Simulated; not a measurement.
# Mending a single-point calculation on BaSbPt

System: BaSbPt (3 atoms in the cell).
Method of run A: DFT, PBEsol, plane waves, PAW, Ueff = 4 eV on Pt f.

The structure derives from a Materials Project entry. Text and figures count atoms from 1; the logs count them from 0 in places.

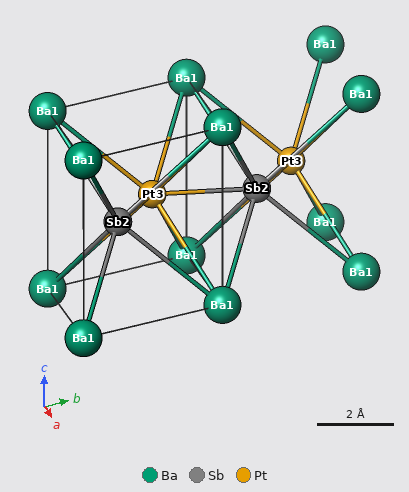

**Figure 1.** The structure (ball-and-stick view of the cell of the calculation, repeated 1 × 2 × 1, seen slightly off an axis; atoms are numbered from 1 in the order of the input). Near neighbours in the crystal (not all of them lie inside the picture): Ba has 6 Pt at 3.75 Å and 6 Sb at 3.75 Å; Sb has 6 Ba at 3.75 Å and 3 Pt at 2.83 Å; Pt has 6 Ba at 3.75 Å and 3 Sb at 2.83 Å.

**Input, run A**
```yaml
crystal:
  lattice:
    - [4.9087245594, 0.0, 0.0]
    - [-2.4543622796, 4.2510801685, 0.0]
    - [0.0, 0.0, 4.9095661334]
  atoms:
    - { symbol: Ba, position: [0.0, 0.0, 0.0] }
    - { symbol: Sb, position: [0.66666667, 0.33333333, 0.5] }
    - { symbol: Pt, position: [0.33333333, 0.66666667, 0.5] }
basis:
  ecutwfc: 420
kpoints:
  mp_grid: { grid: [12, 12, 8] }
hamiltonian:
  xc: pbesol
  hubbard: { sites: [{ species: Pt, l: f, u_eff: 4.0 }] }
scf:
  occupations: { method: gaussian, width: 0.1 }
  max_iter: 60
output:
  forces: true
  eigenvalues: true
  stress: true
```

Command:
```bash
dft run input.yaml --threads 1 --pin off --max-ram 1331MiB --backend cpu --events-out ev --progress --plain --runs-dir out
```

Hardware: 1 CPU thread, shared host.

**Output (run A)**
```
Error: inconsistent input (hamiltonian.hubbard.sites[].l, hamiltonian.hubbard.sites[].shell): hamiltonian.hubbard: the Pt pseudopotential carries no l=3 pseudo-atomic shell — pick an l its table provides
```

**What should be changed in this input?**

This input holds a deliberate fault: a U on a shell that isn't there (`hamiltonian.hubbard`). The program refused the input: “inconsistent input (hamiltonian.hubbard.sites[].l, hamiltonian.hubbard.sites[].shell): hamiltonian.hubbard: the Pt pseudopotential carries no l=3 pseudo-atomic shell — pick an l its table provides”

A run of the same system that converges differs from this input as follows (lines with − go, lines with + come):
```diff
-  hubbard: { sites: [{ species: Pt, l: f, u_eff: 4.0 }] }
-  max_iter: 60
```

**Output, shortened to warnings, some set-up lines, iterations and results (run B)**
```
Basis set: ecut = 420 eV, 2027 PW (Γ), exchange–correlation on 72×72×72 points (8 copies of the dense FFT grid, shifted against one another)
Symmetry: 12 space group operations
k-points: 95 of 1152 (time reversal used)
Initial density: superposition of atomic densities (neutral atoms: chi_scale 0, normalization atom), corrected by the library's trained network
[...]
SCF iter   1: F=—  HF=-24656.706100 eV  |F-HF|=—  |Δ(HF+E_count)|=         —  Δρ=4.17e-3  dr2=2.56e-2  ethr=1.77e-3  ⟨swp⟩=7.0  Hψ=11995  notcnv=0
SCF iter   2: F=—  HF=-24656.701568 eV  |F-HF|=—  |Δ(HF+E_count)|=   4.53e-3  Δρ=2.48e-3  dr2=1.19e-2  ethr=5.96e-5  ⟨swp⟩=2.1  Hψ=3615  notcnv=0
SCF iter   3: F=—  HF=-24656.698429 eV  |F-HF|=—  |Δ(HF+E_count)|=   3.14e-3  Δρ=1.03e-3  dr2=2.16e-3  ethr=2.76e-5  ⟨swp⟩=2.0  Hψ=3500  notcnv=0  defer=2
SCF iter   4: F=—  HF=-24656.698244 eV  |F-HF|=—  |Δ(HF+E_count)|=   1.85e-4  Δρ=7.68e-4  dr2=1.15e-3  ethr=5.02e-6  ⟨swp⟩=2.0  Hψ=3882  notcnv=0
SCF iter   5: F=—  HF=-24656.698063 eV  |F-HF|=—  |Δ(HF+E_count)|=   1.81e-4  Δρ=2.47e-4  dr2=1.59e-4  ethr=2.67e-6  ⟨swp⟩=2.0  Hψ=2979  notcnv=0  defer=2
SCF iter   6: F=—  HF=-24656.698044 eV  |F-HF|=—  |Δ(HF+E_count)|=   1.91e-5  Δρ=8.16e-5  dr2=1.18e-5  ethr=3.70e-7  ⟨swp⟩=2.0  Hψ=4110  notcnv=0  defer=2
SCF iter   7: F=—  HF=-24656.698053 eV  |F-HF|=—  |Δ(HF+E_count)|=   9.53e-6  Δρ=2.41e-5  dr2=9.39e-7  ethr=2.75e-8  ⟨swp⟩=2.2  Hψ=3878  notcnv=0  defer=2
SCF iter   8: F=—  HF=-24656.698053 eV  |F-HF|=—  |Δ(HF+E_count)|=   3.42e-7  Δρ=9.76e-6  dr2=2.22e-7  ethr=2.18e-9  ⟨swp⟩=2.0  Hψ=4210  notcnv=0  defer=2
SCF iter   9: F=-24656.698053 eV  HF=-24656.698053 eV  |F-HF|=5.37e-9  |Δ(HF+E_count)|=   1.22e-8  Δρ=3.00e-6  dr2=2.21e-8  ethr=2.33e-10  ⟨swp⟩=6.9  Hψ=11960  notcnv=0
SCF 1 converged in 9 iterations: F = -24656.698053 eV  dr2 = 2.21e-8
SCF converged after 9 iterations
Free energy (F): -24656.698053 eV
Harris-Foulkes:  -24656.698053 eV  (|F-HF|=5.37e-9)
Internal energy: -24656.685897 eV  (E = F + TS)
E sigma→0 (E₀):  -24656.691975 eV
Entropy (-TS):   -0.012157 eV (-4.052 meV/atom)
Fermi energy:    8.909808 eV
--- Per-component energies (eV) ---
  E_band       = -581.891575
  E_kinetic    = 1009.899494
  E_local      = -4990.468898  (includes V_loc(G=0)·N_el)
  E_nonlocal   = 626.995216
  E_hartree    = 2064.035397
  E_xc         = -561.623753
  E_vxc        = -530.565486  (∫ρ·V_xc dr)
  E_paw        = -18958.343454  (= ΣΔE_a)
  E_vpaw       = -825.814896  (= ΣTr[D̂ρ^β])
  E_aug_tail   = 0.000188  (compensation charges beyond the density's cutoff)
  E_ewald      = -3847.950359
  E_core_change = 0.770271  (= ΣΔE_core)
  E_smearing   = -0.012157  (= −TS)
  E_closure    = 0.000000  (closes the sum)
  Σ components = -24656.698053   (vs F -24656.698053, Δ=0.00e0)
--- Forces (eV/Å), atoms counted from 1 ---
  atom   1  Ba    -0.00000000    -0.00000000    -0.00000000
  atom   2  Sb     0.00000000     0.00000000     0.00000000
  atom   3  Pt     0.00000000    -0.00000000    -0.00000000
  max |Σ_I F_I| component: 3.59e-17 eV/Å
--- Stress (GPa, compression-positive) ---
      -10.562752       0.000000       0.000000
        0.000000     -10.562752      -0.000000
        0.000000      -0.000000      -4.497622
  P = ⅓ Tr σ = -8.5410 GPa (-85.410 kbar)
```

**The two runs side by side**

```tsv
quantity	run A	run B
outcome	refused	converged
free energy per atom (eV)	–	−8218.8994
gap on the mesh (eV)	–	0.00
pressure (GPa)	–	−8.54
volume per atom (Å³)	–	34.15
largest force (eV/Å)	–	0.000
SCF iterations	–	9
irreducible k-points	–	95
plane waves at Γ	–	2027
```

Notes on run B: Spin–orbit coupling is left out, which matters for Pt.
